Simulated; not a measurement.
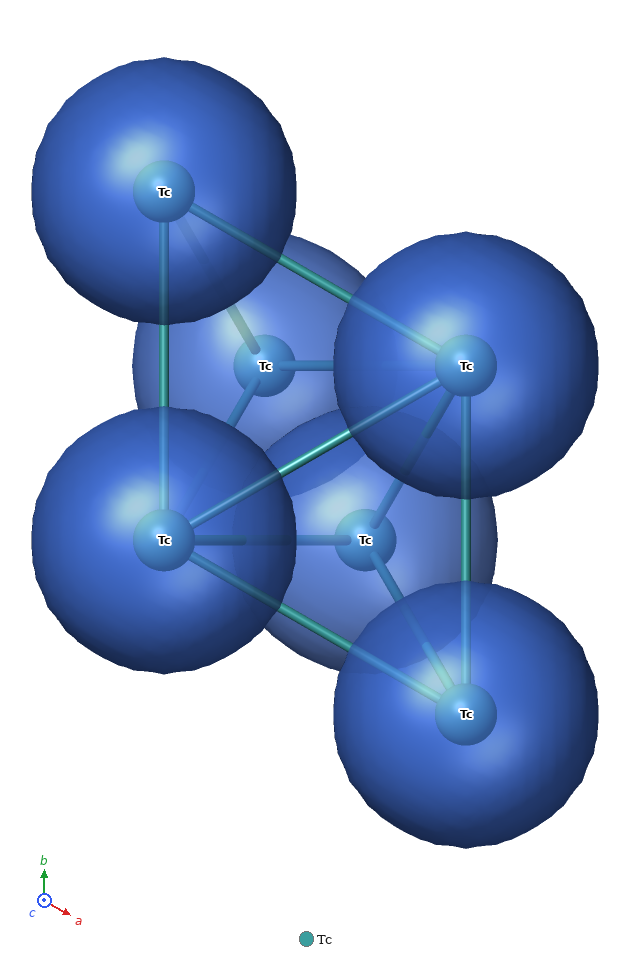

*Tc. Isosurface of the valence pseudo-density at 0.6 e/Å³ (blue), seen along the c axis. Sticks mark near contacts.*

Space group P6₃/mmc; a structure from a database of computed crystals, not necessarily the ambient phase; computed pressure about −5 GPa in this cell.

Theory: Kohn-Sham DFT of a periodic cell, PBEsol, built-in PAW.

Core electrons are frozen (PAW), and the valence fields are smoothed inside the atomic spheres.

```
Tc
1.0
     2.73936    0.00000    0.00000
    -1.36968    2.37235    0.00000
     0.00000    0.00000    8.76968
Tc
4
Direct
  0.66667 0.33333 0.75000
  0.00000 0.00000 0.50000
  0.33333 0.66667 0.25000
  0.00000 0.00000 0.00000
```

How is the density connected at this value?

At this value the density breaks into separate islands; it holds about 75 % of the electrons treated as valence (semicore included). It bridges none of the near contacts. It is pinched off along the sampled Tc–Tc (2.70 Å) contacts. On the grid the lowest density along these lines, outside the cores, is 0.4 e/Å³ (Tc–Tc, 2.70 Å).

Does the calculation make it a metal, or give it a gap?

It has no gap at the Fermi level in this calculation.

Timing: the PBEsol single point behind this (4 atoms in its input) took 2.7 s (wall time) on 2 threads of AMD EPYC 7R43 (Zen 3), with a peak memory of 0.39 GiB. Launch command: `dft run input.yaml --threads 2 --pin off --max-ram 5632MiB --backend cpu --events-out ev --progress --plain --runs-dir out`. The host was shared, so the time is rough. The program was a development build.
